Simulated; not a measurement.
MoPbO4: several calculations on one system

### Relaxation

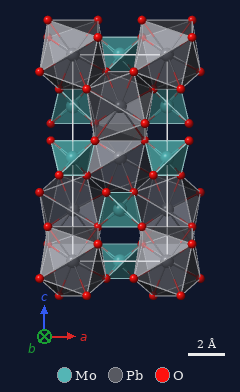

Starting structure of solid MoPbO$_{4}$ (set up in I4_1/a). Style: polyhedral. Shown: the conventional cell (2 times the calculation's cell), along the b axis. Lengths and directions refer to the drawn axes.

Case: volume × 0.91, shape and atoms relaxed.

Method: DFT PBE+D3(BJ), scalar-relativistic, plane waves, PAW.

Input file:
```yaml
crystal:
  lattice:
    - [-2.6583662782, 2.6583662782, 5.8377046701]
    - [2.6583662782, -2.6583662782, 5.8377046701]
    - [2.6583662782, 2.6583662782, -5.8377046701]
  atoms:
    - { symbol: Mo, position: [0.25, 0.75, 0.5] }
    - { symbol: Mo, position: [0.5, 0.5, 0.0] }
    - { symbol: Pb, position: [0.75, 0.25, 0.5] }
    - { symbol: Pb, position: [0.0, 0.0, 0.0] }
    - { symbol: O, position: [0.0204146421, 0.9005890978, 0.5877489843] }
    - { symbol: O, position: [0.6505890978, 0.5628401134, 0.3801744556] }
    - { symbol: O, position: [0.3128401134, 0.4326656578, 0.4122510157] }
    - { symbol: O, position: [0.1826656578, 0.2704146421, 0.6198255444] }
    - { symbol: O, position: [0.7295853579, 0.3494109022, 0.9122510157] }
    - { symbol: O, position: [0.0994109022, 0.6871598866, 0.1198255444] }
    - { symbol: O, position: [0.4371598866, 0.8173343422, 0.0877489843] }
    - { symbol: O, position: [0.5673343422, 0.9795853579, 0.8801744556] }
basis:
  ecutwfc: 420
kpoints:
  mp_grid: { grid: [6, 6, 6] }
hamiltonian:
  xc: pbe
  dispersion: d3bj
scf:
  occupations: { method: gaussian, width: 0.02 }
output:
  forces: true
  stress: true
  eigenvalues: true
  write_density: true
  write_potential: true
  elf: true
  volumetric_format: npy
relax:
  adjacent_minimum: "off"
  f_tol: 0.01
  max_steps: 30
  cell: { stress_tol: 0.1, fix: [volume] }
```

Launched with:
```bash
dft run input.yaml --threads 2 --pin off --max-ram 5120MiB --backend cpu --events-out ev --progress --plain --runs-dir out
```

**What does the optimiser find from here?**

The energy falls by 4.2 meV per atom in 2 accepted moves (3 points after the start). The largest force component goes from 0.49 to 0.0074 eV/Å. Pressure: 11.01 GPa at the start and 7.91 GPa at the end. At 1 point the geometry stayed and the basis and grid were re-selected for the new cell (energy shift of less than 0.05 meV per atom at most each time). The largest moves relative to the cell, 0.034 Å, are those of 8 atoms (O5, O6, O7, O8 and others). O12 goes roughly along [3 −1 1]. Mo and Pb stay in place. The drawn cell changes at constant volume: a = b 5.317 → 5.333 Å (+0.3 %), c 11.675 → 11.603 Å (−0.6 %). Some distances before and after: Mo1–O10 1.760 → 1.777 Å, Pb3–O10 2.547 → 2.541 Å, Pb3–O11 2.528 → 2.523 Å. The space group stays I4_1/a (No. 88).

### Relaxation

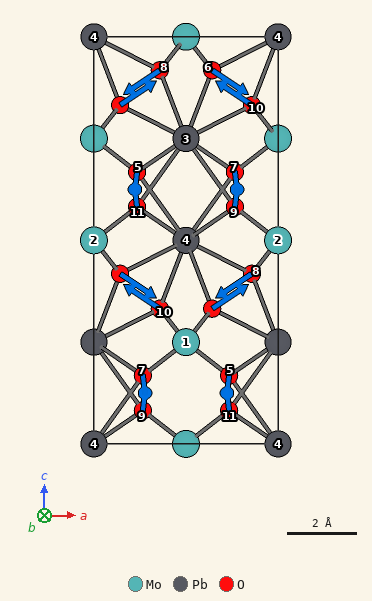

A relaxation of a crystal of MoPbO₄ (set up in I4_1/a). The starting structure is drawn; blue arrows show the displacements (the part carried along by the change of the cell is left out), magnified 50 times.

The picture is a ball-and-stick view of the conventional cell (2 times the calculation's cell), seen along the b axis. Lengths and directions refer to the drawn axes.

Case: volume × 0.94, shape and atoms relaxed.

The calculation used DFT PBE+D3(BJ), scalar-relativistic, plane waves, PAW.

Input file:
```yaml
crystal:
  lattice:
    - [-2.6810016067, 2.6810016067, 5.9287627472]
    - [2.6810016067, -2.6810016067, 5.9287627472]
    - [2.6810016067, 2.6810016067, -5.9287627472]
  atoms:
    - { symbol: Mo, position: [0.25, 0.75, 0.5] }
    - { symbol: Mo, position: [0.5, 0.5, 0.0] }
    - { symbol: Pb, position: [0.75, 0.25, 0.5] }
    - { symbol: Pb, position: [0.0, 0.0, 0.0] }
    - { symbol: O, position: [0.0256722161, 0.9021471213, 0.5921141973] }
    - { symbol: O, position: [0.6521471213, 0.560032924, 0.3764749052] }
    - { symbol: O, position: [0.310032924, 0.4335580188, 0.4078858027] }
    - { symbol: O, position: [0.1835580188, 0.2756722161, 0.6235250948] }
    - { symbol: O, position: [0.7243277839, 0.3478528787, 0.9078858027] }
    - { symbol: O, position: [0.0978528787, 0.689967076, 0.1235250948] }
    - { symbol: O, position: [0.439967076, 0.8164419812, 0.0921141973] }
    - { symbol: O, position: [0.5664419812, 0.9743277839, 0.8764749052] }
basis:
  ecutwfc: 420
kpoints:
  mp_grid: { grid: [6, 6, 6] }
hamiltonian:
  xc: pbe
  dispersion: d3bj
scf:
  occupations: { method: gaussian, width: 0.02 }
output:
  forces: true
  stress: true
  eigenvalues: true
relax:
  adjacent_minimum: "off"
  f_tol: 0.01
  max_steps: 30
  cell: { stress_tol: 0.1, fix: [volume] }
```

Run as
```bash
dft run input.yaml --threads 2 --pin off --max-ram 5120MiB --backend cpu --events-out ev --progress --plain --runs-dir out
```

Describe the change and its energy.

After 3 accepted moves (4 points after the start) the energy has fallen by 4.0 meV per atom. The largest force component goes from 0.5 to 0.0072 eV/Å. The pressure goes from 7.70 to 4.80 GPa. The SCF was repeated once at an unchanged geometry on a basis and grid sized afresh for the cell, which shifted the energy by less than 0.05 meV per atom at most. The largest moves relative to the cell, 0.026 Å, are those of 8 atoms (O5, O6, O7, O8 and others). O8 goes along [−3 0 −1]. Pb and Mo stay in place. The drawn cell changes at constant volume: a = b 5.362 → 5.375 Å (+0.2 %), c 11.858 → 11.802 Å (−0.5 %). Among the contacts that change: Mo1–O10 1.763 → 1.780 Å, Pb3–O11 2.564 → 2.555 Å, Pb3–O10 2.581 → 2.575 Å. The space group stays I4_1/a (No. 88).

### A change

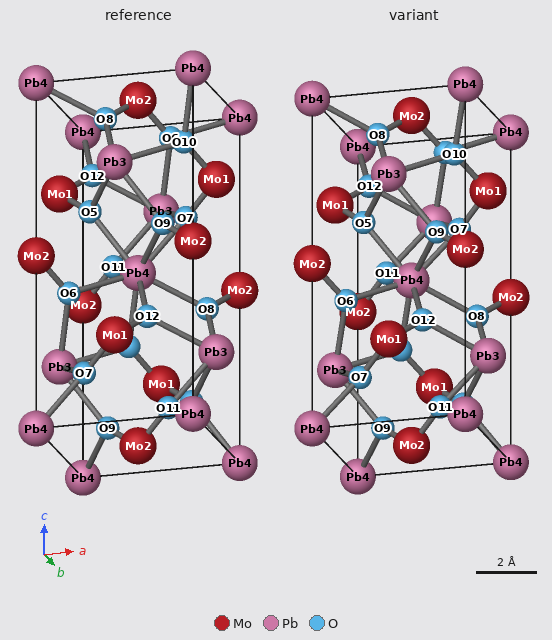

Left: a crystal of MoPbO₄ (set up in I4_1/a). Right: the same structure after one change, at the same scale. The picture is a ball-and-stick view of the conventional cell (2 times the calculation's cell), seen from a free direction. Lengths and directions refer to the drawn axes.

These are results of DFT PBE+D3(BJ), scalar-relativistic, plane waves, PAW, not measurements. Set-up: plane-wave cutoff 420 eV; k-point mesh 6 × 6 × 6; occupations gaussian; smearing width 0.02 eV; no spin polarisation.

Q: Which change leads from the left to the right?

A: The volume is changed by −9.0 %. The cell's shape and the atoms are relaxed at that volume.

Q: How do the computed properties respond?

A: Energy change: +30.7 meV per atom. The pressure goes from 0.0 to 7.9 GPa. Cell: a = b 5.463 → 5.333 Å (−2.4 %), c 12.154 → 11.603 Å (−4.5 %). Volume −9.0 %. The largest moves relative to the cell, 0.085 Å, are those of 8 atoms (O5, O6, O7, O8 and others). O10 goes roughly along [−3 1 1]. Pb and Mo stay in place. Among the bonded contacts that change: O–Pb 2.624 → 2.523 Å, O–Pb 2.642 → 2.541 Å, Mo–O 1.784 → 1.777 Å. The space group stays I4_1/a (No. 88).

Wall time of the runs with 12 atoms in the input: PBE+D3(BJ) fixed-volume relaxation (2 runs), 35 to 38 s each; PBE+D3(BJ) cell relaxation, 72 s. They ran on 2 threads of Intel Xeon Platinum 8488C (Sapphire Rapids). This isn't a like-for-like benchmark. The hosts were shared, so the times are rough. The program was a development build.
